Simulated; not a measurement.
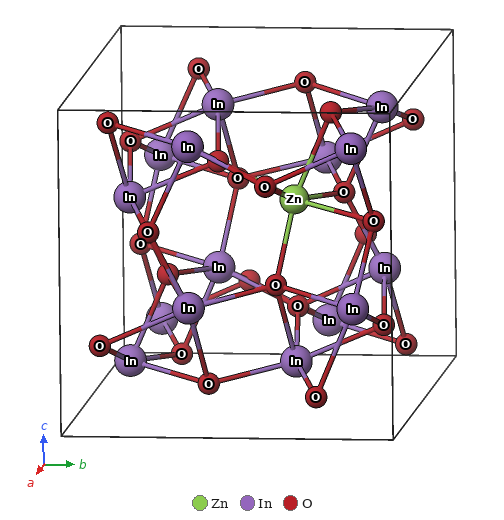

Ball-and-stick representation of a periodic structure, projected slightly off an axis. Atoms at the boundary of the simulation cell (the box) are drawn once for each face, edge or corner they touch.

Summary of the structure:

- The structure is one of ZnIn₁₅O₂₄.
- It is rhombohedral (trigonal R), space group R3 (No. 146).
- Atoms per cell: 40 (1 Zn, 15 In, 24 O).
- About every Zn there are six O. Each In atom has six O around it.
- The coordination, counted out to bonding distance, is O 4.
- The bonds build a three-dimensional framework.

Its origin is a structure listed in the Materials Project, repeated into a supercell with a point defect put in. The atoms were relaxed in a fixed cell with DFT PBE, scalar-relativistic, plane waves, PAW.

Cost: the PBE relaxation behind this (40 atoms in its input) took 89 s of wall time on 8 threads of Arm Neoverse V2, with a peak memory of 2.5 GiB. The host was shared, so the time is rough. The program was a development build.
